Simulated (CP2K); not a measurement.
**PbF$_{2}$: 6 runs along one coordinate**

System: PbF$_{2}$ (Fm-3m, 3 atoms in the cell).
Method: Kohn-Sham DFT of a periodic cell, PBEsol, GTH-PBE with UZH-TZVP basis, no spin polarisation (CP2K 2026.2).

The 6 runs differ only in the geometry, by an even scaling of the cell at fixed fractional positions. The structure derives from an entry of the Crystallography Open Database.

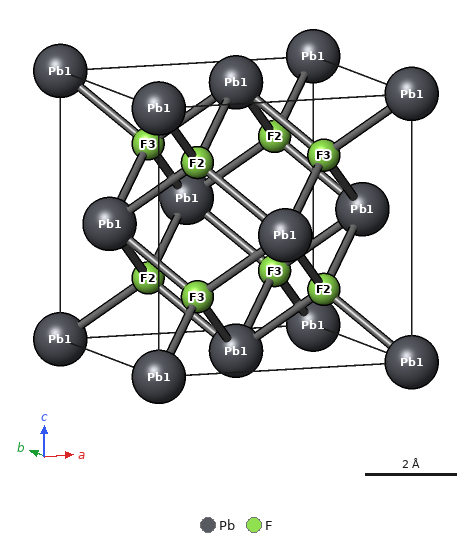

Figure 1. The structure of run 4 (ball-and-stick view of the cell 4 times as large as that of the calculation, set on its symmetry axes, seen slightly off an axis; atoms are numbered from 1 in the order of the input).

## Input of run 4
```
&GLOBAL
  PROJECT pbf2_eos
  RUN_TYPE ENERGY_FORCE
  PRINT_LEVEL LOW
&END GLOBAL
&FORCE_EVAL
  METHOD QS
  STRESS_TENSOR ANALYTICAL
  &DFT
    BASIS_SET_FILE_NAME BASIS_MOLOPT_UZH
    POTENTIAL_FILE_NAME POTENTIAL_UZH
    WFN_RESTART_FILE_NAME previous-RESTART.kp
    &MGRID
      CUTOFF 750
      REL_CUTOFF 60
      NGRIDS 5
    &END MGRID
    &QS
      METHOD GPW
      EPS_DEFAULT 1.0E-9
    &END QS
    &KPOINTS
      SCHEME MONKHORST-PACK 8 8 8
      GAMMA_CENTERED T
      SYMMETRY T
      SYMMETRY_BACKEND SPGLIB
    &END KPOINTS
    &SCF
      SCF_GUESS RESTART
      EPS_SCF 1.0E-6
      MAX_SCF 100
      ADDED_MOS 12
      CHOLESKY OFF
      EPS_EIGVAL 1.0E-7
      &DIAGONALIZATION ON
        ALGORITHM STANDARD
      &END DIAGONALIZATION
      &MIXING ON
        METHOD BROYDEN_MIXING
        ALPHA 0.4
        BETA 1.5
        NBUFFER 8
      &END MIXING
      &SMEAR ON
        METHOD FERMI_DIRAC
        ELECTRONIC_TEMPERATURE [K] 300.557
      &END SMEAR
    &END SCF
    &XC
      &XC_FUNCTIONAL
        &GGA_X_PBE_SOL
        &END GGA_X_PBE_SOL
        &GGA_C_PBE_SOL
        &END GGA_C_PBE_SOL
      &END XC_FUNCTIONAL
    &END XC
    &PRINT
      &KPOINTS ON
      &END KPOINTS
      &MULLIKEN ON
      &END MULLIKEN
      &MO ON
        ENERGIES T
        OCCUPATION_NUMBERS T
        &EACH
          QS_SCF 0
        &END EACH
        ADD_LAST NUMERIC
      &END MO
    &END PRINT
  &END DFT
  &SUBSYS
    &CELL
      ABC 4.2190055856 4.2190055855 4.2190055856
      ALPHA_BETA_GAMMA 60.0000000007 60.0000000015 60.0000000009
      PERIODIC XYZ
    &END CELL
    &COORD
      SCALED
      Pb  0.0000000000 0.0000000000 0.0000000000
      F   0.7500000000 0.7500000000 0.7500000000
      F   0.2500000000 0.2500000000 0.2500000000
    &END COORD
    &KIND Pb
      BASIS_SET TZVP-MOLOPT-PBE-GTH-q4
      POTENTIAL GTH-PBE-q4
    &END KIND
    &KIND F
      BASIS_SET TZVP-MOLOPT-PBE-GTH-q7
      POTENTIAL GTH-PBE-q7
    &END KIND
    &PRINT
      &ATOMIC_COORDINATES ON
      &END ATOMIC_COORDINATES
      &CELL ON
      &END CELL
    &END PRINT
  &END SUBSYS
  &PRINT
    &FORCES ON
    &END FORCES
    &STRESS_TENSOR ON
    &END STRESS_TENSOR
  &END PRINT
&END FORCE_EVAL
```

Command:
```bash
OMP_NUM_THREADS=1 cp2k.psmp -i pbf2_eos.inp -o pbf2_eos.out
```

Run 3 has the same physical settings and fractional positions; its lattice vectors (Å) are:
```
   4.163118    0.000000    0.000000
   2.081559    3.605366    0.000000
   2.081559    1.201789    3.399172
```

## Results, with one run withheld

```tsv
run	volume per atom (Å³)	free energy per atom, from the lowest run given (meV)	pressure (GPa)	gap on the mesh (eV)
1	16.313	29.46	7.26	4.16
2	16.660	16.06	5.15	4.17
3	17.007	?	?	?
4	17.701	0.00	0.08	4.20
5	18.048	1.31	−1.26	4.21
6	18.395	5.37	−2.46	4.22
```

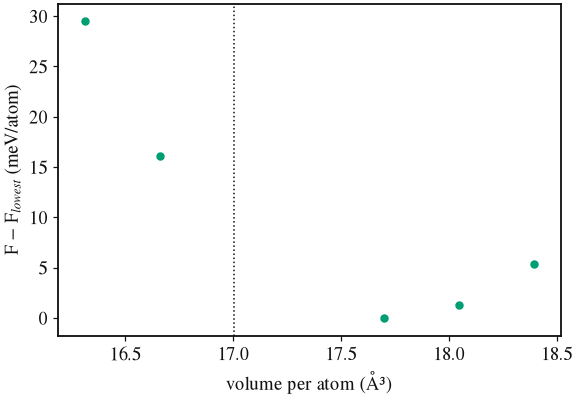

Figure 2. Free energy per atom of the runs given; the dotted line marks run 3.

Estimate the energy of run 3 from the others.

A cubic polynomial in V^(−2/3) (the Birch–Murnaghan form), fitted to the 5 runs given, misses them by under 0.01 meV per atom. With x = V^(−2/3) − 0.14897 Å⁻², it reads F = 1.4136 + 1540.2 x + 4.2011e+05 x² + 1.0641e+06 x³ (meV per atom). At run 3 it gives 6.98 meV per atom, and the run itself gives 6.99. The slope of the fit gives a pressure −dF/dV of 3.27 GPa there, and the run prints 3.26 GPa. The fit has its minimum at 17.720 Å³ per atom, where V d²F/dV² gives 72.1 GPa: the bulk modulus at this level, since symmetry fixes the shape and the positions. The gap on the mesh goes, without turning, from 4.16 eV in run 1 to 4.22 eV in run 6; run 3 has 4.18 eV. These are gaps of this functional on this mesh, which can miss the band edges; they aren't the measured gap.

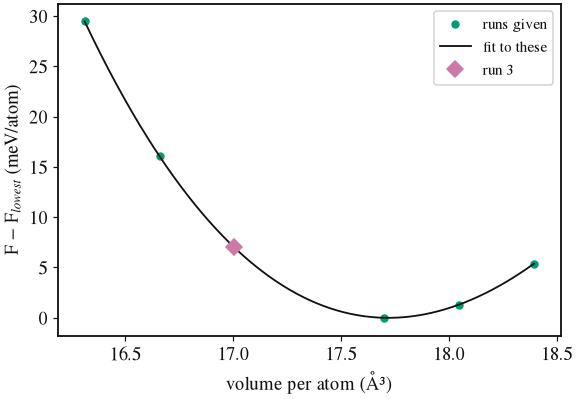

Figure 3. The fit and the withheld run.

## Some lines of the output (run 3)
```
[...]
 MO| Band gap:            0.194001 a.u.          5.279042 eV
 MO| Band gap:            0.202658 a.u.          5.514591 eV
 MO| Band gap:            0.193870 a.u.          5.275469 eV
 MO| Band gap:            0.174840 a.u.          4.757651 eV
 MO| Band gap:            0.170942 a.u.          4.651559 eV
 MO| Band gap:            0.191059 a.u.          5.198975 eV
 MO| Band gap:            0.203022 a.u.          5.524519 eV
 MO| Band gap:            0.191112 a.u.          5.200421 eV
 MO| Band gap:            0.216019 a.u.          5.878173 eV
 MO| Band gap:            0.213001 a.u.          5.796062 eV
 MO| Band gap:            0.183923 a.u.          5.004795 eV
 MO| Band gap:            0.196634 a.u.          5.350684 eV
 MO| Band gap:            0.210024 a.u.          5.715032 eV
 MO| Band gap:            0.197196 a.u.          5.365969 eV
```

Notes: Spin–orbit coupling is left out, which matters for Pb.

Timing: 6 timed runs behind this (PBEsol single point; inputs of 3 atoms) took 15 to 17 s of wall time each (median 16 s), on one thread of Arm Neoverse V1. The hosts were shared with other jobs.
